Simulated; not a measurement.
# What a change does: single-point calculation on TiO

System: TiO (P6₃/mmc, 4 atoms in the cell).
Method of the first run: DFT r2SCAN, scalar-relativistic, plane waves, PAW, no spin polarisation.

The structure derives from a Materials Project entry. Text and figures count atoms from 1; the logs count them from 0 in places.

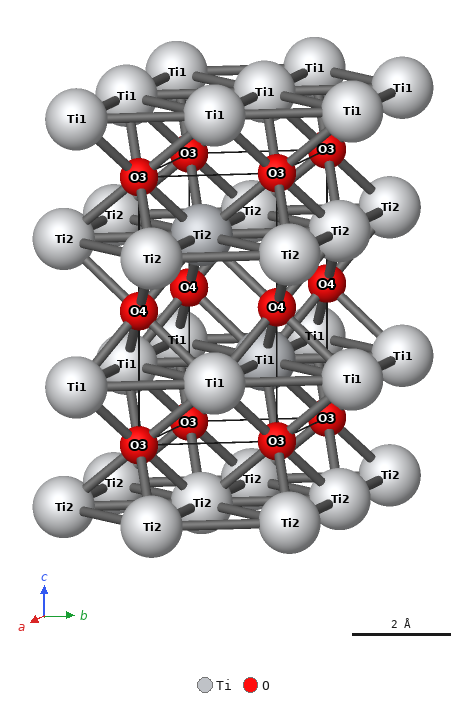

Fig. 1: The structure as given in the input (ball-and-stick view of the cell of the calculation, seen slightly off an axis; neighbours outside the cell are drawn fainter; atoms are numbered from 1 in the order of the input). An atom can appear more than once, as a periodic image. Near neighbours in the periodic cell (some may lie outside the picture): Ti has 6 O at 2.16 Å and 6 Ti at 2.85 Å; O has 6 Ti at 2.16 Å.

The input, the first run:
```yaml
crystal:
  lattice:
    - [2.8516080131, 0.0, 0.0]
    - [-1.4258040066, 2.469564981, 0.0]
    - [0.0, 0.0, 5.567503]
  atoms:
    - { symbol: Ti, position: [0.33333333, 0.66666667, 0.25] }
    - { symbol: Ti, position: [0.66666667, 0.33333333, 0.75] }
    - { symbol: O, position: [0.0, 0.0, 0.0] }
    - { symbol: O, position: [0.0, 0.0, 0.5] }
basis:
  ecutwfc: 500
kpoints:
  mp_grid: { grid: [18, 18, 8] }
hamiltonian:
  xc: r2scan
scf:
  occupations: { method: gaussian, width: 0.1 }
output:
  forces: true
  stress: true
  eigenvalues: true
  populations: true
```

Launched with:
```bash
dft run input.yaml --threads 1 --pin off --max-ram 2560MiB --backend cpu --events-out ev --progress --plain --runs-dir out
```

Hardware: 1 thread of Intel Xeon @ 3.00GHz (Skylake/Cascade Lake), 32 GiB of memory available, shared host.

Output, shortened to warnings, some set-up lines, iterations and results (the first run):
```
Basis set: ecut = 500 eV, 1005 PW (Γ), exchange–correlation on 96×96×180 points (64 copies of the dense FFT grid, shifted against one another)
Symmetry: 24 space group operations
k-points: 185 of 2592
Initial density: superposition of atomic densities (neutral atoms: chi_scale 0, normalization atom), corrected by the library's trained network
[...]
SCF iter   1: F=—  HF=-6151.233279 eV  |F-HF|=—  |Δ(HF+E_count)|=         —  Δρ=2.38e-2  dr2=1.66e-1  dr2_τ=1.96e-1  ethr=1.77e-3  ⟨swp⟩=4.7  Hψ=17449  notcnv=0
SCF iter   2: F=—  HF=-6151.480099 eV  |F-HF|=—  |Δ(HF+E_count)|=   2.47e-1  Δρ=1.10e-2  dr2=2.08e-2  dr2_τ=3.20e-3  ethr=4.60e-4  ⟨swp⟩=2.0  Hψ=8164  notcnv=0
SCF iter   3: F=—  HF=-6151.487072 eV  |F-HF|=—  |Δ(HF+E_count)|=   6.97e-3  Δρ=4.60e-3  dr2=2.95e-3  dr2_τ=3.99e-4  ethr=5.77e-5  ⟨swp⟩=2.2  Hψ=5458  notcnv=0
SCF iter   4: F=—  HF=-6151.489526 eV  |F-HF|=—  |Δ(HF+E_count)|=   2.45e-3  Δρ=1.16e-3  dr2=4.04e-4  dr2_τ=3.72e-5  ethr=8.19e-6  ⟨swp⟩=2.0  Hψ=5580  notcnv=0
SCF iter   5: F=—  HF=-6151.489570 eV  |F-HF|=—  |Δ(HF+E_count)|=   4.39e-5  Δρ=2.81e-4  dr2=2.46e-5  dr2_τ=3.46e-6  ethr=1.12e-6  ⟨swp⟩=2.0  Hψ=5920  notcnv=0
SCF iter   6: F=—  HF=-6151.489577 eV  |F-HF|=—  |Δ(HF+E_count)|=   7.56e-6  Δρ=1.11e-4  dr2=4.74e-6  dr2_τ=1.74e-7  ethr=6.84e-8  ⟨swp⟩=2.0  Hψ=5584  notcnv=0
SCF iter   7: F=—  HF=-6151.489577 eV  |F-HF|=—  |Δ(HF+E_count)|=   3.29e-7  Δρ=1.99e-5  dr2=1.66e-7  dr2_τ=4.39e-9  ethr=1.32e-8  ⟨swp⟩=2.0  Hψ=5537  notcnv=0
SCF iter   8: F=-6151.489577 eV  HF=-6151.489577 eV  |F-HF|=7.03e-9  |Δ(HF+E_count)|=   2.26e-8  Δρ=5.83e-6  dr2=1.51e-8  dr2_τ=6.74e-10  ethr=2.78e-10  ⟨swp⟩=4.6  Hψ=14031  …
SCF 1 converged in 8 iterations: F = -6151.489577 eV  dr2 = 1.51e-8
SCF converged after 8 iterations
Free energy (F): -6151.489577 eV
Harris-Foulkes:  -6151.489577 eV  (|F-HF|=7.03e-9)
Internal energy: -6151.487950 eV  (E = F + TS)
E sigma→0 (E₀):  -6151.488763 eV
Entropy (-TS):   -0.001627 eV (-0.407 meV/atom)
Fermi energy:    16.907703 eV
--- Per-component energies (eV) ---
  E_band       = -237.451059
  E_kinetic    = 905.608539
  E_local      = -1813.576447  (includes V_loc(G=0)·N_el)
  E_nonlocal   = 110.608010
  E_hartree    = 722.504876
  E_xc         = -336.096490
  E_vxc        = -481.085322  (∫ρ·V_xc dr)
  E_paw        = -2434.551470  (= ΣΔE_a)
  E_vpaw       = -435.490725  (= ΣTr[D̂ρ^β])
  E_aug_tail   = 0.002231  (compensation charges beyond the density's cutoff)
  E_vtau       = 31.472488  (kinetic-family band-sum trace: ∫τ·v_τ [+ j·A + Jᵃ·Aᵃ] dr)
  E_ewald      = -3305.416402
  E_core_change = -0.570796  (= ΣΔE_core)
  E_smearing   = -0.001627  (= −TS)
  E_closure    = -0.000000  (closes the sum)
  Σ components = -6151.489577   (vs F -6151.489577, Δ=0.00e0)
--- Forces (eV/Å), atoms counted from 1 ---
  atom   1  Ti    -0.00000000    -0.00000000     0.00000000
  atom   2  Ti     0.00000000     0.00000000     0.00000000
  atom   3  O     -0.00000000    -0.00000000    -0.00000000
  atom   4  O     -0.00000000    -0.00000000     0.00000000
  max |Σ_I F_I| component: 9.25e-18 eV/Å
--- Stress (GPa, compression-positive) ---
       -5.742472      -0.000000       0.000000
       -0.000000      -5.742472       0.000000
        0.000000       0.000000      -4.505559
  P = ⅓ Tr σ = -5.3302 GPa (-53.302 kbar)
--- Löwdin populations: 4 sites ---
  site symbol       q [e]
     0     Ti     11.1756
     1     Ti     11.1756
     2      O      6.7312
     3      O      6.7312
  spilling = 0.005180 (of n_electrons = 36.000000)
```

For the second run the input was changed thus:
```diff
-    - { symbol: Ti, position: [0.33333333, 0.66666667, 0.25] }
-    - { symbol: Ti, position: [0.66666667, 0.33333333, 0.75] }
+    - { symbol: Ti, position: [0.33333333, 0.66666667, 0.25], spin: 1.0 }
+    - { symbol: Ti, position: [0.66666667, 0.33333333, 0.75], spin: 1.0 }
-  mp_grid: { grid: [18, 18, 8] }
+  mp_grid: { grid: [6, 6, 4] }
+magnetization:
+  spin_polarized: true
```

Predict how the results change.

With the same functional and potentials, the second run lies 0.7 meV per atom higher (other lines of the input change too). With spin allowed, the absolute moment of the cell comes to 0.00 μB. The SCF takes 15 iterations against 8. The irreducible k-points go from 185 to 21. On the same kind of shared host the second run took about 0.52 times as long. The two runs start from different initial densities, which also moves the count.

Output, shortened to warnings, some set-up lines, iterations and results (the second run):
```
WARN: the starting moments were not kept: the SCF closed with an absolute magnetisation of 6.2e-6 μB, where they sum to 2 μB in size (2 sites). That is at most 0.1 of that sum. Measured as dr2_m measures the in/out step, that magnetisation stands 6.8e-12 eV from none, at or under the dr2_threshold of 1.0e-7 eV: it is no larger than a step whose dr2_m would equal this threshold. The system may …
Basis set: ecut = 500 eV, 1005 PW (Γ), exchange–correlation on 96×96×180 points (64 copies of the dense FFT grid, shifted against one another)
Symmetry: 24 space group operations
k-points: 21 of 144
Initial density: superposition of atomic densities (chi_scale 0.1, normalization cell, long waves kept (reshape's long-wave potential 0.00 eV rms))
[...]
SCF iter   1: F=—  HF=-6148.952411 eV  |F-HF|=—  |Δ(HF+E_count)|=         —  Δρ=5.81e-2 (↑4.68e-2 ↓5.81e-2)  dr2=2.26e0  dr2_τ=4.12e-2  dr2_m=3.46e-1  M=0.687 μB ∫|m|=0.910 …
SCF iter   2: F=—  HF=-6150.360018 eV  |F-HF|=—  |Δ(HF+E_count)|=    1.41e0  Δρ=3.73e-2 (↑2.92e-2 ↓3.73e-2)  dr2=6.75e-1  dr2_τ=1.23e-2  dr2_m=1.95e-1  M=0.464 μB ∫|m|=0.672 …
SCF iter   3: F=—  HF=-6151.140989 eV  |F-HF|=—  |Δ(HF+E_count)|=   7.81e-1  Δρ=1.76e-2 (↑1.55e-2 ↓1.76e-2)  dr2=1.42e-1  dr2_τ=2.85e-3  dr2_m=4.94e-2  M=0.247 μB ∫|m|=0.402 …
SCF iter   4: F=—  HF=-6151.479640 eV  |F-HF|=—  |Δ(HF+E_count)|=         —  Δρ=7.00e-3 (↑7.00e-3 ↓5.34e-3)  dr2=1.69e-2  dr2_τ=6.28e-4  dr2_m=6.06e-3  M=0.010 μB ∫|m|=0.078 …
SCF iter   5: F=—  HF=-6151.482832 eV  |F-HF|=—  |Δ(HF+E_count)|=   3.19e-3  Δρ=4.44e-3 (↑4.44e-3 ↓4.35e-3)  dr2=6.14e-3  dr2_τ=1.97e-4  dr2_m=3.59e-3  M=0.007 μB ∫|m|=0.062 …
[... 6 lines ...]
SCF iter  12: F=—  HF=-6151.486924 eV  |F-HF|=—  |Δ(HF+E_count)|=   4.26e-7  Δρ=5.61e-6 (↑5.51e-6 ↓5.61e-6)  dr2=4.34e-9  dr2_τ=3.30e-10  dr2_m=7.81e-9  M=0.000 μB ∫|m|=0.000 …
SCF iter  13: F=—  HF=-6151.486924 eV  |F-HF|=—  |Δ(HF+E_count)|=   2.00e-7  Δρ=1.68e-6 (↑1.30e-6 ↓1.68e-6)  dr2=2.57e-10  dr2_τ=2.00e-11  dr2_m=6.76e-10  M=0.000 μB …
SCF iter  14: F=—  HF=-6151.486924 eV  |F-HF|=—  |Δ(HF+E_count)|=   1.24e-9  Δρ=9.29e-7 (↑7.19e-7 ↓9.29e-7)  dr2=4.17e-11  dr2_τ=6.57e-12  dr2_m=2.25e-10  M=0.000 μB …
SCF iter  15: F=-6151.486924 eV  HF=-6151.486924 eV  |F-HF|=8.19e-11  |Δ(HF+E_count)|=  3.97e-10  Δρ=1.76e-7 (↑1.76e-7 ↓1.71e-7)  dr2=8.24e-13  dr2_τ=2.83e-13  dr2_m=1.04e-11 …
SCF 1 converged in 15 iterations: F = -6151.486924 eV  dr2 = 8.24e-13
WARN: the starting moments were not kept: the SCF closed with an absolute magnetisation of 6.2e-6 μB, where they sum to 2 μB in size (2 sites). That is at most 0.1 of that sum. Measured as dr2_m measures the in/out step, that magnetisation stands 6.8e-12 eV from none, at or under the dr2_threshold …
this state was not tested for a lower state beside it, because the mixer in use, unlike msr1, does not test its closes by its own steps (another_mixer; see scf.mixing.algorithm and scf.lower_state_search)
SCF converged after 15 iterations
Magnetization: 0.0000 μB (18.0000 up, 18.0000 down)
Absolute magnetization: 0.0000 μB (∫|ρ↑−ρ↓|, with the PAW one-centre terms)
Spin contamination: 0.0000 ħ² per cell (⟨S²⟩ above its minimum at these occupations)
Per-site moments (μB) at R_I (Å): [(-2.419684718833516e-7, 0.8893058206742499), (-2.4196847190654437e-7, 0.8893058206742499), (-4.3345706747287533e-7, 0.8893058206742499), (-4.334570674754503e-7, 0.8893058206742499)]
Free energy (F): -6151.486924 eV
Harris-Foulkes:  -6151.486924 eV  (|F-HF|=8.19e-11)
Internal energy: -6151.483700 eV  (E = F + TS)
E sigma→0 (E₀):  -6151.485312 eV
Entropy (-TS):   -0.003225 eV (-0.806 meV/atom)
Fermi energy:    16.901641 eV
--- Per-component energies (eV) ---
  E_band       = -237.411233
[...]
```

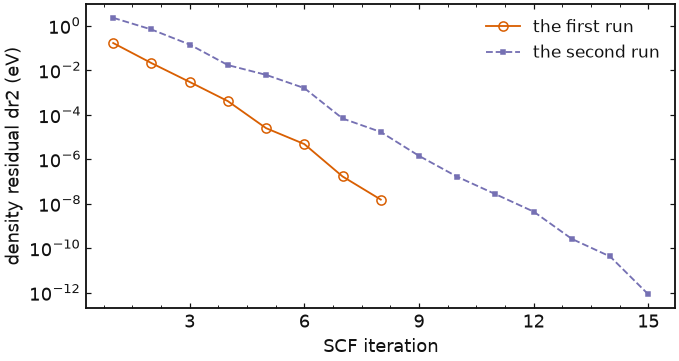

Fig. 2: Convergence of the two runs: density residual dr2 against the SCF iteration. The first run takes 8 iterations in all, and the second run takes 15.

The two runs side by side:

| quantity | the first run | the second run |
| --- | --- | --- |
| outcome | converged | converged |
| free energy per atom (eV) | −1537.8724 | −1537.8717 |
| energy per atom, smearing taken to zero (eV) | −1537.8722 | −1537.8713 |
| gap on the mesh (eV) | 0.00 | 0.00 |
| pressure (GPa) | −5.33 | −5.31 |
| largest force (eV/Å) | 0.000 | 0.000 |
| SCF iterations | 8 | 15 |
| irreducible k-points | 185 | 21 |
| plane waves at Γ | 1005 | 1005 |
| net moment of the cell (μB) | – | 0.00 |
| absolute moment of the cell (μB) | – | 0.00 |
| wall time (shared host) | 17 s | 8.8 s |

For both runs: The cell is under a tension of 5.3 GPa at this level, so it is not at its equilibrium volume. For the second run: The electronic state found may not be the lowest one. Warnings: some starting moments were not kept; the state was not tested for a lower one.
